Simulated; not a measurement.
## Electronic structure of AlBiO3 in real space

The calculation's input:

```
crystal:
  lattice:
    - [2.6861842833, 1.5508692191, 4.4521963244]
    - [-2.6861842833, 1.5508692191, 4.4521963244]
    - [0.0, -3.1017384381, 4.4521963244]
  atoms:
    - { symbol: Al, position: [0.278429163, 0.278429163, 0.278429163] }
    - { symbol: Al, position: [0.778429163, 0.778429163, 0.778429163] }
    - { symbol: Bi, position: [0.002558899, 0.002558899, 0.002558899] }
    - { symbol: Bi, position: [0.502558899, 0.502558899, 0.502558899] }
    - { symbol: O, position: [0.5520011408, 0.0723177463, 0.9981950509] }
    - { symbol: O, position: [0.0520011408, 0.4981950509, 0.5723177463] }
    - { symbol: O, position: [0.9981950509, 0.5520011408, 0.0723177463] }
    - { symbol: O, position: [0.4981950509, 0.5723177463, 0.0520011408] }
    - { symbol: O, position: [0.5723177463, 0.0520011408, 0.4981950509] }
    - { symbol: O, position: [0.0723177463, 0.9981950509, 0.5520011408] }
kpoints:
  mp_grid: { grid: [6, 6, 6] }
  band_path:
    path:
      - [[0.0, 0.0, 0.0], [-0.5, -0.5, -0.5], [-0.5, -0.2475595806507, -0.7524404193493]]
      - [[-0.2475595806507, 0.2475595806507, -0.5], [1.486497261484e-16, 1.486497261484e-16, -0.5], [0.0, 0.0, 0.0], [1.832209785624e-16, 0.3737797903254, -0.3737797903254]]
      - [[-0.3737797903254, 9.404857644248e-17, -0.6262202096746], [-0.5, 9.374303736496e-17, -0.5], [0.0, 0.0, 0.0]]
    npoints: 10
hamiltonian:
  xc: pbe
scf:
  occupations: { method: fermi_dirac, width: 0.02 }
  n_extra_bands: 6
output:
  forces: true
  stress: true
  eigenvalues: true
  write_density: true
  write_potential: true
  elf: true
  volumetric_format: npy
```

Run with:

```sh
dft run input.yaml --threads 4 --pin off --max-ram 6451MiB --backend cpu --events-out ev --progress --plain --runs-dir out
```

Below, planes, directions and counts refer to the conventional cell (a = 5.37 Å, b = 5.37 Å, c = 13.36 Å, α = 90.00°, β = 90.00°, γ = 120.00°).

Space group R3c; a cell that goes back to a database of computed crystals (as listed there, or changed since), not necessarily the ambient phase; started from the database structure prototype, which need not be the ambient phase; not relaxed (largest force 0.4 eV/Å); computed pressure about 6 GPa in this cell.

All numbers below come from an electronic-structure code, DFT, PBE, plane waves, PAW.

The density is the valence pseudo-density of a PAW calculation; it isn't the true density close to the nuclei.

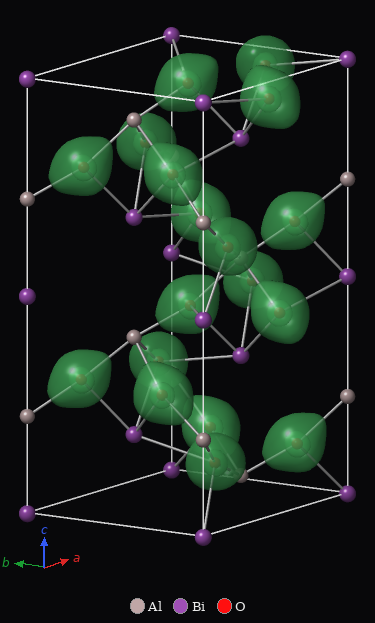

Figure 1. Isosurface of the electron localisation function at 0.7 (green), seen at an oblique angle. Only the valence region is drawn (cores and ρ < 0.01 e/Å³ removed). Sticks mark near contacts.

Q: Identify the bonds, lone pairs and shells in this picture.

A: The surface consists of 18 regions on O in which the atom's valence shell and bonds are merged, counted in one cell of 30 atoms. Regions shared between cells count once. Profiles from the grid: Al–O (1.87 Å): the ELF peaks at about 0.85 in the valence shell of O, 0.7 Å from its nucleus, and is about 0.80 at the midpoint. Bi–O (2.29 Å): the ELF peaks at about 0.80 in the valence shell of O, 0.6 Å from its nucleus, and drops to about 0.20 between the two atoms; no shared electron pair shows on this line.

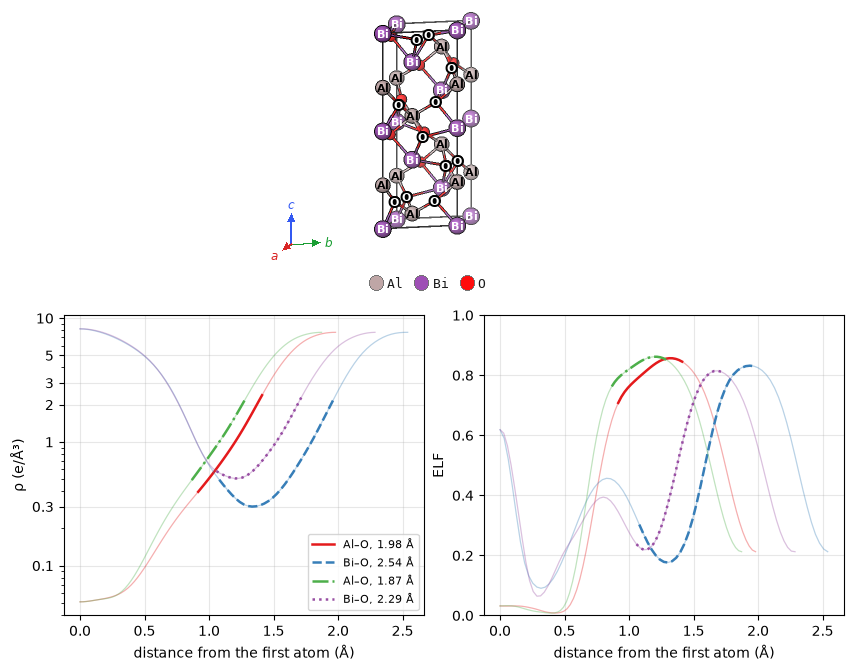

Figure 2. Valence electron density and ELF along straight lines between neighbouring atoms. Thin, pale parts lie inside the atomic spheres. The structure is drawn too.

Q: What can be read from the curves?

A: Al–O (1.98 Å): ρ at the midpoint is about 0.49 e/Å³; the ELF peaks at about 0.85 in the valence shell of O, 0.7 Å from its nucleus, and is about 0.75 at the midpoint.
Bi–O (2.54 Å): ρ at the midpoint is about 0.31 e/Å³; the ELF is about 0.20 at the midpoint: no localised pair shows between them.
Al–O (1.87 Å): ρ at the midpoint is about 0.62 e/Å³; the ELF peaks at about 0.85 in the valence shell of O, 0.7 Å from its nucleus, and is about 0.80 at the midpoint.
Bi–O (2.29 Å): ρ at the midpoint is about 0.52 e/Å³; the ELF peaks at about 0.80 in the valence shell of O, 0.6 Å from its nucleus, and drops to about 0.20 between the two atoms: no localised pair shows between them.

Q: Does the calculation make it a metal, or give it a gap?

A: It is gapped, with a Kohn–Sham gap of 3.0 eV at the computed k-points (the band edges may lie off the mesh, which would make the gap smaller).

Time and hardware: the PBE band structure behind this (10 atoms in its input) took 17 s of wall time on 4 threads of Intel Xeon at 2.5 GHz (Skylake/Cascade Lake), with a peak memory of 0.59 GiB. The host was shared, so the time is rough. The program was a development build.
